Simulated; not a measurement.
# TiAl3: what the fields show

Input

```
crystal:
  lattice:
    - [-3.9797267067, 3.9797267067, 0.0]
    - [0.0, 3.9797267067, -3.9797267067]
    - [-3.9797267067, 0.0, -3.9797267067]
  atoms:
    - { symbol: Ti, position: [0.5, 0.5, 0.5] }
    - { symbol: Ti, position: [0.0, 0.0, 0.0] }
    - { symbol: Al, position: [0.5, 0.0, 0.0] }
    - { symbol: Al, position: [0.0, 0.5, 0.5] }
    - { symbol: Al, position: [0.5, 0.5, 0.0] }
    - { symbol: Al, position: [0.0, 0.0, 0.5] }
    - { symbol: Al, position: [0.5, 0.0, 0.5] }
    - { symbol: Al, position: [0.0, 0.5, 0.0] }
basis:
  ecutwfc: 420
  xc_grid: 2
kpoints:
  mp_grid: { grid: [6, 6, 6], shift: [0.0, 0.0, 0.0] }
hamiltonian:
  xc: pbe
scf:
  occupations: { method: gaussian, width: 0.1 }
output:
  forces: true
  stress: true
  eigenvalues: true
  write_density: true
  write_potential: true
  elf: true
  volumetric_format: npy
```

Launched as:

```sh
dft run input.yaml --threads 4 --pin off --max-ram 10240MiB --backend cpu --events-out ev --progress --plain --runs-dir out
```

Space group Pm-3m; a cell that goes back to a database of computed crystals (as listed there, or changed since), not necessarily the ambient phase; computed without spin polarisation.

Method: DFT PBE, scalar-relativistic, plane waves, PAW.

In a PAW calculation such maps are meaningful between the atoms, not at the nuclei.

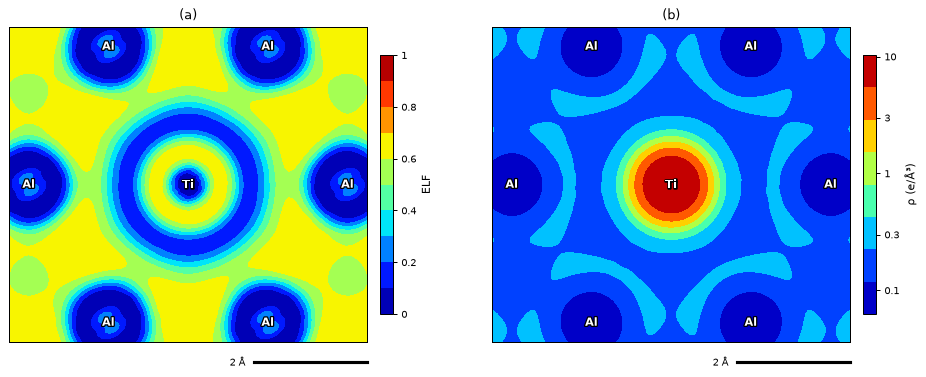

Figure 1. (a) ELF; (b) valence charge density (pseudo) on the (001) plane of the calculation cell.

Read the bonding off the picture.

Answer. Atoms in the plane: Ti and Al.
Ti–Al (2.81 Å): the density is about 0.21 e/Å³ at the midpoint; the ELF is about 0.35 at the midpoint.
Al–Al (2.81 Å): ρ at the midpoint is about 0.22 e/Å³; the ELF peaks at about 0.65 between the atoms.
Between the atoms the lowest density in this plane is 0.2 e/Å³.
The features right at Ti lie inside the PAW spheres, where the map follows smoothed inner orbitals and isn't to be read closely.

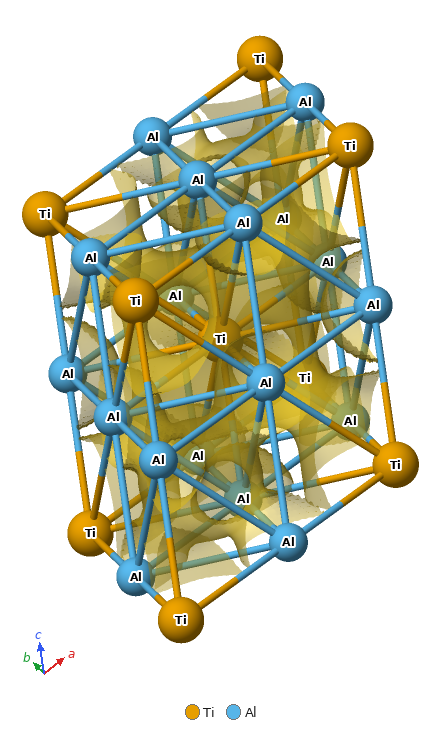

Figure 2. Isosurface of the electron localisation function at 0.55 (yellow), seen slightly off an axis. Only the valence region is drawn (cores and ρ < 0.01 e/Å³ removed). Sticks mark near contacts.

Identify the bonds, lone pairs and shells in this picture.

Answer. The surface consists of one network that runs through the whole crystal, counted in one cell of 8 atoms. Regions shared between cells count once.

Does the calculation give a band gap?

Answer. It is metallic or semimetallic at this level of theory: no gap opens.

Time and hardware: a run of the PBE single point behind this (8 atoms in its input) needed 4.1 s of wall time on 4 threads of AMD EPYC (Zen 3), with a peak memory of 0.48 GiB. The host was shared, and the program was a development build.
